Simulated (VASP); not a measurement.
Optical-spectrum calculation of KTaO₃ (part 3 of 4)

KTaO₃ (Pm-3m, 5 atoms in the cell); Kohn-Sham DFT of a periodic cell, PBE, VASP PAW PBE potentials, recommended, no spin polarisation (VASP 6.6.1); cutoff 520 eV, 8×8×8 k-mesh, Gaussian smearing of 0.03 eV. The structure derives from an entry of the Crystallography Open Database.

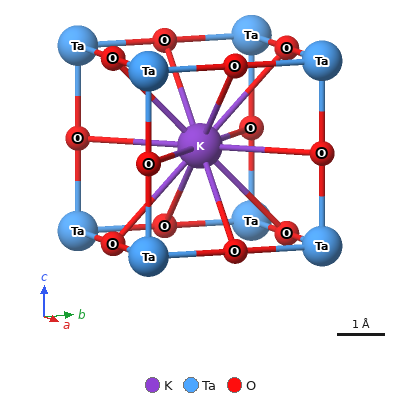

*The input geometry (ball-and-stick view of the cell of the calculation, seen slightly off an axis). An atom can appear more than once, as a periodic image.*

**Parts of OUTCAR, continued**
```
    79.26851     0.88333     0.88333     0.88333     0.00000     0.00000     0.00000
    80.09422     0.88616     0.88616     0.88616     0.00000     0.00000     0.00000
    80.91994     0.88889     0.88889     0.88889     0.00000     0.00000     0.00000
    81.74565     0.89150     0.89150     0.89150     0.00000     0.00000     0.00000

  frequency dependent IMAGINARY DIELECTRIC FUNCTION (independent particle, no local field effects) current-current
     E(ev)      X         Y         Z        XY        YZ        ZX
  --------------------------------------------------------------------------------------------------------------
     0.00000    10.82275    10.82275    10.82275    -0.00000     0.00000    -0.00000
     0.82571     1.13430     1.13430     1.13430    -0.00000     0.00000    -0.00000
     1.65143     0.67328     0.67328     0.67328    -0.00000     0.00000    -0.00000
     2.47714     0.76877     0.76877     0.76877    -0.00000     0.00000    -0.00000
     3.30285     2.18184     2.18184     2.18184    -0.00000     0.00000     0.00000
     4.12857     6.09278     6.09278     6.09278     0.00000     0.00000    -0.00000
     4.95428     7.40761     7.40761     7.40761    -0.00000    -0.00000     0.00000
     5.78000     5.97375     5.97375     5.97375    -0.00000    -0.00000     0.00000
     6.60571     1.40244     1.40244     1.40244    -0.00000    -0.00000     0.00000
     7.43142     1.47996     1.47996     1.47996    -0.00000    -0.00000     0.00000
     8.25714     3.40974     3.40974     3.40974     0.00000     0.00000     0.00000
     9.08285     4.12220     4.12220     4.12220    -0.00000    -0.00000    -0.00000
     9.90856     4.20753     4.20753     4.20753    -0.00000    -0.00000     0.00000
    10.73428     3.44024     3.44024     3.44024     0.00000    -0.00000    -0.00000
    11.55999     1.91570     1.91570     1.91570    -0.00000    -0.00000    -0.00000
    12.38570     2.27207     2.27207     2.27207    -0.00000     0.00000    -0.00000
    13.21142     2.49999     2.49999     2.49999    -0.00000     0.00000    -0.00000
    14.03713     1.88033     1.88033     1.88033    -0.00000    -0.00000     0.00000
    14.86285     1.32816     1.32816     1.32816     0.00000     0.00000     0.00000
    15.68856     1.08254     1.08254     1.08254     0.00000     0.00000     0.00000
    16.51427     1.42774     1.42774     1.42774    -0.00000    -0.00000     0.00000
    17.33999     1.19409     1.19409     1.19409    -0.00000    -0.00000     0.00000
    18.16570     1.10140     1.10140     1.10140     0.00000     0.00000    -0.00000
    18.99141     1.15241     1.15241     1.15241     0.00000     0.00000    -0.00000
    19.81713     1.87159     1.87159     1.87159     0.00000    -0.00000     0.00000
    20.64284     2.53414     2.53414     2.53414     0.00000     0.00000    -0.00000
    21.46855     2.47133     2.47133     2.47133    -0.00000    -0.00000     0.00000
    22.29427     3.22339     3.22339     3.22339    -0.00000    -0.00000    -0.00000
    23.11998     1.25711     1.25711     1.25711     0.00000     0.00000    -0.00000
    23.94570     0.75422     0.75422     0.75422    -0.00000    -0.00000     0.00000
    24.77141     0.93292     0.93292     0.93292     0.00000    -0.00000     0.00000
    25.59712     0.77562     0.77562     0.77562    -0.00000    -0.00000    -0.00000
    26.42284     0.71515     0.71515     0.71515    -0.00000    -0.00000    -0.00000
    27.24855     0.55479     0.55479     0.55479     0.00000     0.00000    -0.00000
    28.07426     0.49320     0.49320     0.49320     0.00000    -0.00000    -0.00000
    28.89998     0.46203     0.46203     0.46203     0.00000     0.00000     0.00000
    29.72569     0.39819     0.39819     0.39819    -0.00000     0.00000     0.00000
    30.55140     0.31747     0.31747     0.31747    -0.00000    -0.00000     0.00000
    31.37712     0.28546     0.28546     0.28546    -0.00000    -0.00000    -0.00000
    32.20283     0.20781     0.20781     0.20781     0.00000     0.00000    -0.00000
    33.02855     0.13144     0.13144     0.13144    -0.00000    -0.00000     0.00000
    33.85426     0.12657     0.12657     0.12657     0.00000     0.00000     0.00000
    34.67997     0.12934     0.12934     0.12934    -0.00000     0.00000     0.00000
    35.50569     0.14891     0.14891     0.14891    -0.00000     0.00000    -0.00000
    36.33140     0.24028     0.24028     0.24028     0.00000     0.00000    -0.00000
    37.15711     0.51955     0.51955     0.51955     0.00000     0.00000     0.00000
    37.98283     0.88003     0.88003     0.88003     0.00000     0.00000    -0.00000
    38.80854     1.03786     1.03786     1.03786     0.00000    -0.00000     0.00000
    39.63425     0.57465     0.57465     0.57465     0.00000    -0.00000     0.00000
    40.45997     0.32022     0.32022     0.32022     0.00000     0.00000     0.00000
    41.28568     0.37729     0.37729     0.37729    -0.00000    -0.00000    -0.00000
    42.11139     0.23964     0.23964     0.23964    -0.00000    -0.00000    -0.00000
    42.93711     0.17772     0.17772     0.17772    -0.00000    -0.00000     0.00000
    43.76282     0.21960     0.21960     0.21960     0.00000    -0.00000    -0.00000
    44.58854     0.12935     0.12935     0.12935     0.00000     0.00000    -0.00000
    45.41425     0.16670     0.16670     0.16670     0.00000     0.00000    -0.00000
    46.23996     0.15216     0.15216     0.15216     0.00000     0.00000     0.00000
    47.06568     0.09221     0.09221     0.09221    -0.00000    -0.00000     0.00000
    47.89139     1.71565     1.71565     1.71565    -0.00000    -0.00000     0.00000
    48.71710     0.08708     0.08708     0.08708     0.00000     0.00000    -0.00000
    49.54282     0.07748     0.07748     0.07748     0.00000     0.00000     0.00000
    50.36853     0.04720     0.04720     0.04720    -0.00000    -0.00000     0.00000
    51.19424     0.05027     0.05027     0.05027    -0.00000     0.00000    -0.00000
    52.01996     0.02327     0.02327     0.02327    -0.00000    -0.00000    -0.00000
    52.84567     0.01283     0.01283     0.01283    -0.00000    -0.00000    -0.00000
    53.67139     0.01446     0.01446     0.01446    -0.00000    -0.00000     0.00000
    54.49710     0.02360     0.02360     0.02360     0.00000     0.00000    -0.00000
    55.32281     0.02410     0.02410     0.02410     0.00000     0.00000    -0.00000
    56.14853     0.01935     0.01935     0.01935     0.00000     0.00000    -0.00000
    56.97424     0.01632     0.01632     0.01632    -0.00000     0.00000     0.00000
    57.79995     0.01966     0.01966     0.01966    -0.00000    -0.00000     0.00000
    58.62567     0.02771     0.02771     0.02771    -0.00000     0.00000    -0.00000
    59.45138     0.02188     0.02188     0.02188    -0.00000     0.00000     0.00000
    60.27709     0.01094     0.01094     0.01094    -0.00000     0.00000    -0.00000
    61.10281     0.00935     0.00935     0.00935    -0.00000    -0.00000     0.00000
    61.92852     0.00297     0.00297     0.00297    -0.00000    -0.00000    -0.00000
    62.75424     0.00362     0.00362     0.00362     0.00000     0.00000     0.00000
    63.57995     0.00236     0.00236     0.00236     0.00000    -0.00000    -0.00000
    64.40566     0.00433     0.00433     0.00433     0.00000    -0.00000     0.00000
    65.23138     0.00636     0.00636     0.00636    -0.00000    -0.00000    -0.00000
    66.05709     0.00371     0.00371     0.00371     0.00000     0.00000    -0.00000
    66.88280     0.00041     0.00041     0.00041    -0.00000    -0.00000     0.00000
    67.70852     0.00029     0.00029     0.00029    -0.00000    -0.00000     0.00000
    68.53423     0.00021     0.00021     0.00021    -0.00000    -0.00000    -0.00000
    69.35994     0.00017     0.00017     0.00017    -0.00000     0.00000     0.00000
    70.18566     0.00015     0.00015     0.00015    -0.00000     0.00000     0.00000
    71.01137     0.00013     0.00013     0.00013    -0.00000     0.00000     0.00000
    71.83709     0.00012     0.00012     0.00012    -0.00000     0.00000     0.00000
    72.66280     0.00011     0.00011     0.00011    -0.00000     0.00000     0.00000
    73.48851     0.00010     0.00010     0.00010    -0.00000     0.00000     0.00000
    74.31423     0.00009     0.00009     0.00009    -0.00000     0.00000     0.00000
    75.13994     0.00008     0.00008     0.00008    -0.00000     0.00000     0.00000
    75.96565     0.00008     0.00008     0.00008    -0.00000     0.00000     0.00000
    76.79137     0.00007     0.00007     0.00007    -0.00000     0.00000     0.00000
    77.61708     0.00006     0.00006     0.00006    -0.00000     0.00000     0.00000
    78.44279     0.00006     0.00006     0.00006    -0.00000     0.00000     0.00000
    79.26851     0.00006     0.00006     0.00006    -0.00000     0.00000     0.00000
    80.09422     0.00005     0.00005     0.00005    -0.00000     0.00000     0.00000
    80.91994     0.00005     0.00005     0.00005    -0.00000     0.00000     0.00000
    81.74565     0.00005     0.00005     0.00005    -0.00000     0.00000     0.00000

  frequency dependent      REAL DIELECTRIC FUNCTION (independent particle, no local field effects) current-current
     E(ev)        X           Y           Z          XY          YZ          ZX
  --------------------------------------------------------------------------------------------------------------
     0.00000     5.46125     5.46125     5.46125    -0.00000     0.00000    -0.00000
     0.82571     5.56564     5.56564     5.56564    -0.00000     0.00000    -0.00000
     1.65143     5.94804     5.94804     5.94804    -0.00000     0.00000    -0.00000
     2.47714     7.06115     7.06115     7.06115    -0.00000     0.00000    -0.00000
     3.30285     6.92267     6.92267     6.92267    -0.00000     0.00000    -0.00000
     4.12857     2.18593     2.18593     2.18593    -0.00000    -0.00000    -0.00000
     4.95428     6.00785     6.00785     6.00785    -0.00000    -0.00000    -0.00000
     5.78000     3.80688     3.80688     3.80688     0.00000    -0.00000     0.00000
     6.60571    -0.01567    -0.01567    -0.01567     0.00000     0.00000    -0.00000
     7.43142     3.43138     3.43138     3.43138     0.00000     0.00000    -0.00000
     8.25714     2.82164     2.82164     2.82164    -0.00000     0.00000    -0.00000
     9.08285     3.13659     3.13659     3.13659     0.00000     0.00000     0.00000
     9.90856     2.08683     2.08683     2.08683    -0.00000     0.00000    -0.00000
    10.73428    -1.57338    -1.57338    -1.57338     0.00000     0.00000    -0.00000
    11.55999     0.58898     0.58898     0.58898    -0.00000     0.00000    -0.00000
    12.38570     0.75659     0.75659     0.75659     0.00000     0.00000    -0.00000
    13.21142     0.91916     0.91916     0.91916     0.00000    -0.00000     0.00000
    14.03713    -0.02459    -0.02459    -0.02459     0.00000     0.00000    -0.00000
    14.86285     0.61352     0.61352     0.61352     0.00000    -0.00000     0.00000
    15.68856     0.71105     0.71105     0.71105     0.00000    -0.00000    -0.00000
    16.51427     1.41424     1.41424     1.41424    -0.00000    -0.00000     0.00000
    17.33999     1.01832     1.01832     1.01832     0.00000     0.00000    -0.00000
    18.16570     1.10331     1.10331     1.10331    -0.00000    -0.00000    -0.00000
    18.99141     1.75119     1.75119     1.75119    -0.00000    -0.00000    -0.00000
    19.81713     1.92181     1.92181     1.92181     0.00000    -0.00000    -0.00000
    20.64284     1.45896     1.45896     1.45896    -0.00000    -0.00000    -0.00000
    21.46855     1.47820     1.47820     1.47820    -0.00000    -0.00000    -0.00000
    22.29427    -1.15327    -1.15327    -1.15327     0.00000     0.00000     0.00000
    23.11998    -0.87762    -0.87762    -0.87762     0.00000     0.00000     0.00000
    23.94570    -0.39933    -0.39933    -0.39933     0.00000     0.00000     0.00000
    24.77141    -0.12022    -0.12022    -0.12022     0.00000     0.00000     0.00000
    25.59712    -0.12293    -0.12293    -0.12293     0.00000     0.00000    -0.00000
    26.42284    -0.03489    -0.03489    -0.03489     0.00000     0.00000    -0.00000
    27.24855    -0.04780    -0.04780    -0.04780     0.00000     0.00000     0.00000
    28.07426     0.03474     0.03474     0.03474     0.00000     0.00000     0.00000
    28.89998     0.16111     0.16111     0.16111     0.00000     0.00000     0.00000
    29.72569     0.26687     0.26687     0.26687    -0.00000     0.00000    -0.00000
    30.55140     0.29071     0.29071     0.29071     0.00000    -0.00000     0.00000
    31.37712     0.33029     0.33029     0.33029     0.00000     0.00000     0.00000
    32.20283     0.37240     0.37240     0.37240    -0.00000     0.00000     0.00000
    33.02855     0.48123     0.48123     0.48123     0.00000     0.00000     0.00000
    33.85426     0.58817     0.58817     0.58817     0.00000     0.00000     0.00000
    34.67997     0.68651     0.68651     0.68651     0.00000    -0.00000    -0.00000
    35.50569     0.79786     0.79786     0.79786     0.00000     0.00000    -0.00000
    36.33140     0.98471     0.98471     0.98471     0.00000     0.00000    -0.00000
    37.15711     0.95441     0.95441     0.95441    -0.00000     0.00000    -0.00000
    37.98283     1.06311     1.06311     1.06311     0.00000     0.00000     0.00000
    38.80854     1.02725     1.02725     1.02725     0.00000     0.00000     0.00000
    39.63425     0.24956     0.24956     0.24956    -0.00000    -0.00000    -0.00000
    40.45997     0.22418     0.22418     0.22418     0.00000    -0.00000    -0.00000
    41.28568     0.53855     0.53855     0.53855     0.00000    -0.00000    -0.00000
    42.11139     0.47320     0.47320     0.47320     0.00000     0.00000     0.00000
    42.93711     0.47853     0.47853     0.47853     0.00000     0.00000    -0.00000
    43.76282     0.54114     0.54114     0.54114    -0.00000     0.00000    -0.00000
    44.58854     0.66459     0.66459     0.66459    -0.00000    -0.00000     0.00000
    45.41425     0.62997     0.62997     0.62997     0.00000     0.00000     0.00000
    46.23996     0.67244     0.67244     0.67244     0.00000     0.00000     0.00000
    47.06568     0.85733     0.85733     0.85733     0.00000    -0.00000     0.00000
    47.89139     2.08162     2.08162     2.08162     0.00000     0.00000    -0.00000
    48.71710     0.12521     0.12521     0.12521     0.00000     0.00000    -0.00000
    49.54282     0.42470     0.42470     0.42470     0.00000     0.00000    -0.00000
    50.36853     0.49476     0.49476     0.49476     0.00000     0.00000     0.00000
    51.19424     0.54097     0.54097     0.54097     0.00000     0.00000    -0.00000
    52.01996     0.59358     0.59358     0.59358     0.00000     0.00000    -0.00000
    52.84567     0.62975     0.62975     0.62975     0.00000     0.00000     0.00000
    53.67139     0.65429     0.65429     0.65429     0.00000     0.00000    -0.00000
    54.49710     0.67547     0.67547     0.67547     0.00000     0.00000     0.00000
    55.32281     0.69312     0.69312     0.69312     0.00000    -0.00000     0.00000
    56.14853     0.71094     0.71094     0.71094     0.00000    -0.00000     0.00000
    56.97424     0.72821     0.72821     0.72821     0.00000     0.00000     0.00000
    57.79995     0.73528     0.73528     0.73528     0.00000    -0.00000     0.00000
    58.62567     0.75026     0.75026     0.75026    -0.00000     0.00000    -0.00000
    59.45138     0.74041     0.74041     0.74041     0.00000     0.00000     0.00000
    60.27709     0.75529     0.75529     0.75529     0.00000     0.00000     0.00000
    61.10281     0.76228     0.76228     0.76228     0.00000     0.00000     0.00000
    61.92852     0.77230     0.77230     0.77230     0.00000     0.00000     0.00000
    62.75424     0.78427     0.78427     0.78427     0.00000     0.00000     0.00000
    63.57995     0.79305     0.79305     0.79305     0.00000     0.00000     0.00000
    64.40566     0.79949     0.79949     0.79949     0.00000     0.00000     0.00000
    65.23138     0.80678     0.80678     0.80678     0.00000     0.00000     0.00000
    66.05709     0.81096     0.81096     0.81096     0.00000     0.00000     0.00000
    66.88280     0.81857     0.81857     0.81857     0.00000     0.00000     0.00000
    67.70852     0.82535     0.82535     0.82535     0.00000     0.00000     0.00000
    68.53423     0.83139     0.83139     0.83139     0.00000     0.00000     0.00000
    69.35994     0.83686     0.83686     0.83686     0.00000     0.00000     0.00000
    70.18566     0.84198     0.84198     0.84198     0.00000     0.00000     0.00000
    71.01137     0.84678     0.84678     0.84678     0.00000     0.00000     0.00000
    71.83709     0.85130     0.85130     0.85130     0.00000     0.00000     0.00000
    72.66280     0.85559     0.85559     0.85559     0.00000     0.00000     0.00000
    73.48851     0.85966     0.85966     0.85966     0.00000     0.00000     0.00000
    74.31423     0.86352     0.86352     0.86352     0.00000     0.00000     0.00000
    75.13994     0.86721     0.86721     0.86721     0.00000     0.00000     0.00000
    75.96565     0.87073     0.87073     0.87073     0.00000     0.00000     0.00000
    76.79137     0.87409     0.87409     0.87409     0.00000     0.00000     0.00000
    77.61708     0.87730     0.87730     0.87730     0.00000     0.00000     0.00000
    78.44279     0.88038     0.88038     0.88038     0.00000     0.00000     0.00000
    79.26851     0.88334     0.88334     0.88334     0.00000     0.00000     0.00000
    80.09422     0.88617     0.88617     0.88617     0.00000     0.00000     0.00000
    80.91994     0.88889     0.88889     0.88889     0.00000     0.00000     0.00000
    81.74565     0.89151     0.89151     0.89151     0.00000     0.00000     0.00000
```

**CONTCAR**
```
KTaO3
   1.00000000000000
     3.9890690789000001    0.0000000000000000    0.0000000000000000
     0.0000000000000000    3.9890690789000001    0.0000000000000000
     0.0000000000000000    0.0000000000000000    3.9890690789000001
  K               Ta              O
     1     1     3
Direct
     0.5000000000000000    0.5000000000000000    0.5000000000000000
     0.0000000000000000    0.0000000000000000    0.0000000000000000
     0.5000000000000000    0.0000000000000000    0.0000000000000000
     0.0000000000000000    0.5000000000000000    0.0000000000000000
     0.0000000000000000    0.0000000000000000    0.5000000000000000

  0.00000000E+00  0.00000000E+00  0.00000000E+00
  0.00000000E+00  0.00000000E+00  0.00000000E+00
  0.00000000E+00  0.00000000E+00  0.00000000E+00
  0.00000000E+00  0.00000000E+00  0.00000000E+00
  0.00000000E+00  0.00000000E+00  0.00000000E+00
```

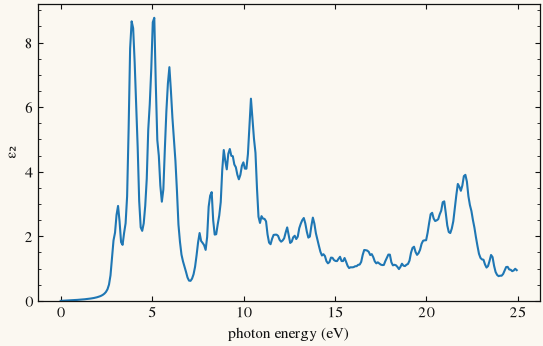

*Imaginary part of the dielectric function (first component that the program prints).*

The highest peak, 8.8, lies at 5.12 eV.

This output came from the following input.

**INCAR**
```
PREC     = Accurate       # precision mode
ENCUT    = 520            # plane-wave cutoff, eV
EDIFF    = 1E-7           # SCF threshold, eV
ISMEAR   = 0              # smearing method
SIGMA    = 0.03           # smearing width, eV
LREAL    = False          # projectors in reciprocal space
LASPH    = True           # aspherical terms in the spheres
NELM     = 80             # most SCF steps
ALGO     = Fast           # electronic algorithm
ISIF     = 2              # what is computed and relaxed
LWAVE    = False          # write WAVECAR
LCHARG   = False          # write CHGCAR
GGA      = PE             # functional
LOPTICS  = True           # frequency-dependent dielectric function
NBANDS   = 51             # bands
NEDOS    = 1000           # points of the DOS
CSHIFT   = 0.1          
KPAR     = 2
```

**KPOINTS**
```
Automatic mesh
0
Gamma
  8 8 8
```

**POSCAR**
```
KTaO3                                   
1.0
    3.9890690789      0.0000000000      0.0000000000
    0.0000000000      3.9890690789      0.0000000000
    0.0000000000      0.0000000000      3.9890690789
  K               Ta              O             
     1     1     3
Direct
     0.5000000000000000    0.5000000000000000    0.5000000000000000
     0.0000000000000000    0.0000000000000000    0.0000000000000000
     0.5000000000000000    0.0000000000000000    0.0000000000000000
     0.0000000000000000    0.5000000000000000    0.0000000000000000
     0.0000000000000000    0.0000000000000000    0.5000000000000000
```

Command:
```bash
cat potpaw_PBE.64/K_sv/POTCAR potpaw_PBE.64/Ta_pv/POTCAR potpaw_PBE.64/O/POTCAR > POTCAR
mpirun -np 2 vasp_std > vasp.out
```

The VASP run behind this (5 atoms in its input) took 35 s of wall time on 2 MPI ranks of Intel Xeon Platinum 8559C (Emerald Rapids). The host was shared with other jobs, which can slow a run.
